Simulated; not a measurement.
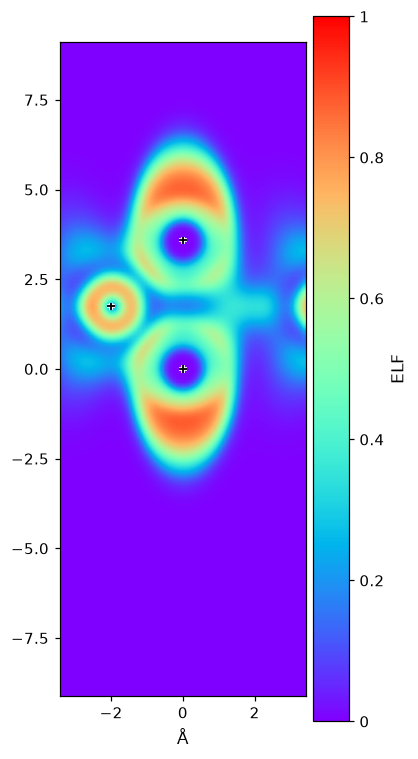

The electron localisation function on a plane through atoms (crosses mark nuclei in the plane).

Method: DFT r2SCAN, scalar-relativistic, plane waves, PAW.

Candidates:
A. Te₂Mo, a = 6.17 Å, b = 3.56 Å, c = 17.52 Å, α = 90.00°, β = 90.00°, γ = 90.00°. Space group Cm; a structure from a database of computed crystals, not necessarily the ambient phase; changed on purpose from its base cell (all Te atoms moved +0.075 Å, as atom 1 towards its neighbour atom 3 (Mo) at 2.726 A); not relaxed (largest force 1.4 eV/Å); computed without spin polarisation.
B. Ti, a = 4.82 Å, b = 4.82 Å, c = 4.73 Å, α = 90.00°, β = 90.00°, γ = 120.00°. Space group P6/mmm; computed without spin polarisation.
C. Ge, a = 4.00 Å, b = 4.00 Å, c = 6.60 Å, α = 90.00°, β = 90.00°, γ = 120.00°. Space group P6₃/mmc; a structure from a database of computed crystals, not necessarily the ambient phase.

Which candidate gave the map?

Candidate A: Te₂Mo on the (010) plane of the conventional cell, which holds Te and Mo. Te–Mo (2.65 Å): the ELF is about 0.55 at the midpoint. Te–Mo (2.72 Å): the ELF is about 0.60 at the midpoint.

Wall-clock times: r2SCAN single point (3 atoms), 44 s; r2SCAN cell relaxation (2 runs, 4 atoms), 56 to 80 s each. They ran on one thread of Intel Xeon 6975P-C (Granite Rapids). The times give a sense of scale, and aren't a controlled comparison. The hosts were shared, and the program was a development build.
